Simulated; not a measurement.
System: GaP (space group R-3m).

Calculation: plane-wave DFT, no spin polarisation; energies at scaled volumes of the given cell, shape and fractions fixed, counted from the fit's minimum, third-order Birch-Murnaghan fit. All runs: no spin polarisation.

k mesh 8×8×8; occupations Fermi–Dirac; smearing width 0.05 eV; potentials built-in PAW.

Settings that differ: r2SCAN: density cutoff 2000 eV, wave cutoff 500 eV; PBEsol: density cutoff 1680 eV, wave cutoff 420 eV.

Describe the result: the pressure against volume, with one curve for each functional. The cases: r2SCAN; PBEsol.

The fitted equilibrium volumes, smallest first, are PBEsol 20.225, r2SCAN 20.389 Å³/atom. The fitted bulk moduli, smallest first, are PBEsol 79.5, r2SCAN 81.8 GPa. For r2SCAN, the pressure falls from 2.73 GPa at volume 19.76 Å³/atom to −5.96 GPa at 22.29 Å³/atom, and changes sign near 20.40 Å³/atom. For PBEsol, the pressure falls from 1.93 GPa at volume 19.76 Å³/atom to −6.18 GPa at 22.29 Å³/atom, and changes sign near 20.23 Å³/atom.

r2SCAN:
```tsv
volume (Å³/atom)	pressure (GPa)
19.76	2.73
20.18	0.85
20.61	-0.84
21.03	-2.34
21.45	-3.69
21.87	-4.89
22.29	-5.96
```

PBEsol:
```tsv
volume (Å³/atom)	pressure (GPa)
19.76	1.93
20.18	0.16
20.61	-1.42
21.03	-2.82
21.45	-4.07
21.87	-5.19
22.29	-6.18
```

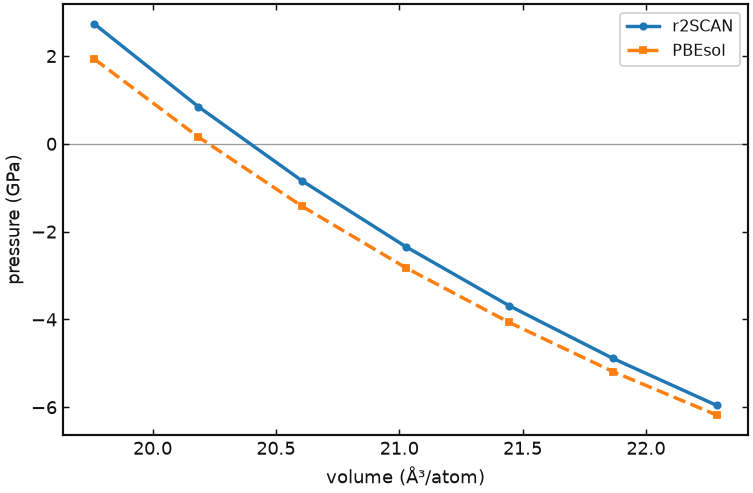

Limits of the calculation: the atomic fractions, and in a volume scan the shape, are frozen while scaling, which makes layered, chain and framework solids too stiff.

Wall time of the runs with 4 atoms in the input: PBEsol single point (7 runs), 4.4 to 5.2 s each; r2SCAN single point (7 runs), 8.7 to 15 s each; PBEsol equation of state, 34 s; r2SCAN equation of state, 73 s. They ran on one thread of Intel Xeon at 2.3 GHz. The times give a sense of scale, and aren't a controlled comparison. The hosts were shared, so the times are rough. The program was a development build.
